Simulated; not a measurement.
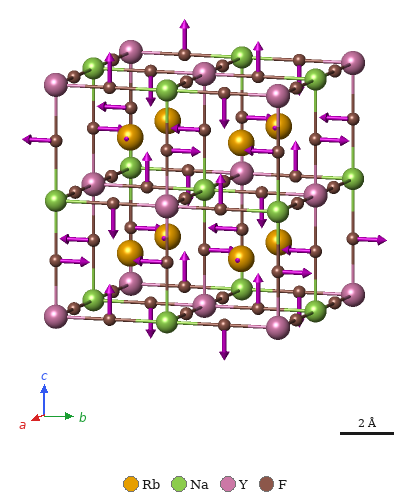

One vibrational mode of solid Rb$_{2}$NaYF$_{6}$ at the zone centre. The purple arrows give the relative displacements of the atoms. Style: ball-and-stick. Shown: the conventional cell (4 times the calculation's cell), slightly off an axis. Lengths and directions refer to the drawn axes. Only the shorter bonds are drawn.

Computed with DFT PBE, scalar-relativistic, plane waves, PAW.

The input:
```yaml
crystal:
  lattice:
    - [0.0, 4.5023761834, 4.5023761834]
    - [4.5023761834, 0.0, 4.5023761834]
    - [4.5023761834, 4.5023761834, 0.0]
  atoms:
    - { symbol: Rb, position: [0.25, 0.25, 0.25] }
    - { symbol: Rb, position: [0.75, 0.75, 0.75] }
    - { symbol: Na, position: [0.5, 0.5, 0.5] }
    - { symbol: "Y", position: [0.0, 0.0, 0.0] }
    - { symbol: F, position: [0.7581989008, 0.2418010992, 0.2418010992] }
    - { symbol: F, position: [0.2418010992, 0.7581989008, 0.2418010992] }
    - { symbol: F, position: [0.2418010992, 0.7581989008, 0.7581989008] }
    - { symbol: F, position: [0.7581989008, 0.2418010992, 0.7581989008] }
    - { symbol: F, position: [0.2418010992, 0.2418010992, 0.7581989008] }
    - { symbol: F, position: [0.7581989008, 0.7581989008, 0.2418010992] }
basis:
  ecutwfc: 420
kpoints:
  mp_grid: { grid: [6, 6, 6] }
hamiltonian:
  xc: pbe
scf:
  occupations: { method: gaussian, width: 0.05 }
output:
  eigenvalues: true
phonons:
  method: fd
  supercell: [1, 1, 1]
  amplitude: 0.02
  eigenvectors: true
  dielectric: false
```

Run as
```bash
dft run input.yaml --threads 2 --pin off --max-ram 5120MiB --backend cpu --events-out ev --progress --plain --runs-dir out
```

Frequencies are those without the non-analytic (LO–TO) term.

> What mode is this, and where does it lie in the spectrum?

This is the T₂g mode (triply degenerate; one member of the set is drawn) at 197 cm⁻¹, optical level 6 of 10, counted from below (1 lower level is imaginary, so the structure is unstable), Raman-active by symmetry. The Na and Y atoms stay at rest; atoms of one kind move against one another, with no net shift of any sublattice; the kinetic energy is shared as F 98 %, Rb 2 %.

The PBE phonon run behind this took 94 s on 2 threads of Arm Neoverse V1, with a peak memory of 0.77 GiB. The host was shared with other jobs. The program was a development build.
